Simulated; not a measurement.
Cell and atoms:

```
V In O
1.0
     4.73742    0.00000    0.00000
     0.00000    5.63130    0.00000
    -0.18530    0.00000    4.93833
V In O
2 2 8
Direct
  0.00000 0.81905 0.25000
  0.00000 0.18095 0.75000
  0.50000 0.29946 0.25000
  0.50000 0.70054 0.75000
  0.21034 0.09675 0.45598
  0.78966 0.09675 0.04402
  0.78966 0.90325 0.54402
  0.21034 0.90325 0.95598
  0.24850 0.62353 0.38900
  0.75150 0.62353 0.11100
  0.75150 0.37647 0.61100
  0.24850 0.37647 0.88900
```

Q: Describe what this structure looks like.

A: The formula is VInO$_{4}$. Space group P2/c (No. 13), lattice primitive monoclinic. Atoms per cell: 12 (2 V, 2 In, 8 O). About every V there are six O at 1.73 to 2.10 Å. Each In atom has six O at 2.08 to 2.30 Å around it. O takes two kinds of site: 4g with two V and one In in a distorted trigonal planar arrangement (1.85 to 2.10 Å to V, 2.08 Å to In); 4g with two In and one V (2.15 to 2.30 Å to In, 1.73 Å to V). Not all metal-metal contacts are counted. The bonds build a three-dimensional framework.

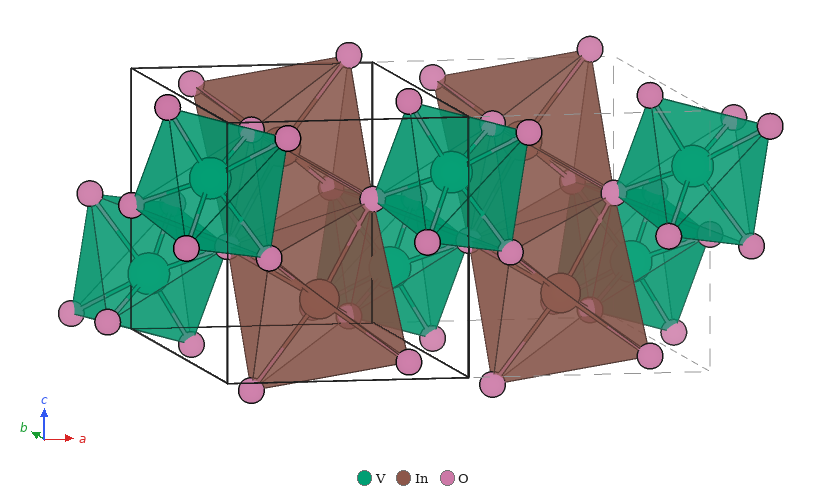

Drawn in the polyhedral manner and seen slightly off an axis. A 2×1×1 array of cells is drawn; the conventional unit cell has the solid edges. A few atoms beyond the faces are included. Colours: vanadium teal, indium brown, oxygen pink.

Its origin is a structure listed in the Materials Project. Earlier steps of the study may have refined or changed the cell and positions. It went into a calculation with the program.

Timing: the HSE06 single point behind this (12 atoms in its input) took 1.9 min on 4 threads of Intel Xeon 6975P-C (Granite Rapids), with a peak memory of 4.4 GiB. Command: `dft run input.yaml --threads 4 --pin off --max-ram 7372MiB --backend cpu --events-out ev --progress --plain --runs-dir out`. The host was shared, so the time is rough. The program was a development build.
